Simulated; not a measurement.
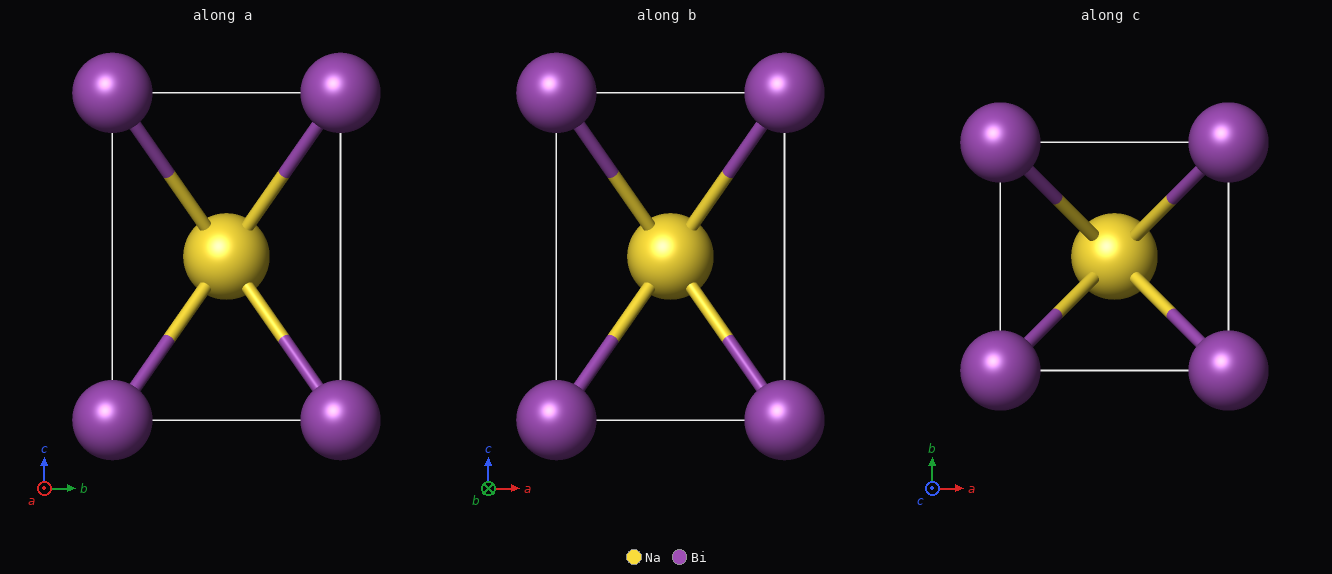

The figure gives a ball-and-stick picture of the atoms, viewed along the a axis, along the b axis and along the c axis. The parallelepiped is the conventional unit cell.

The cell is given by a = 3.44 Å, b = 3.44 Å, c = 4.93 Å, α = 90.00°, β = 90.00°, γ = 90.00°.

Contacts drawn as bonds: Bi–Na up to 4.08 Å (cut-off distances).

The composition is NaBi.

> Give the space group.

P4/mmm (No. 123), with Na on 1d and Bi on 1a.

> What is the name of this structure type?

CuAu (L1₀) type.

> How do the bonded atoms link up through the crystal?

The bonds build a three-dimensional framework.

Starting structure: a structure listed in the Materials Project. It is drawn as it came out of a relaxation with DFT PBE, scalar-relativistic, plane waves, PAW.

Cost: the PBE cell relaxation behind this (2 atoms in its input) took 22 s on one thread of AMD EPYC 9R45 (Zen 5), with a peak memory of 0.6 GiB. The host was shared with other jobs. The program was a development build.
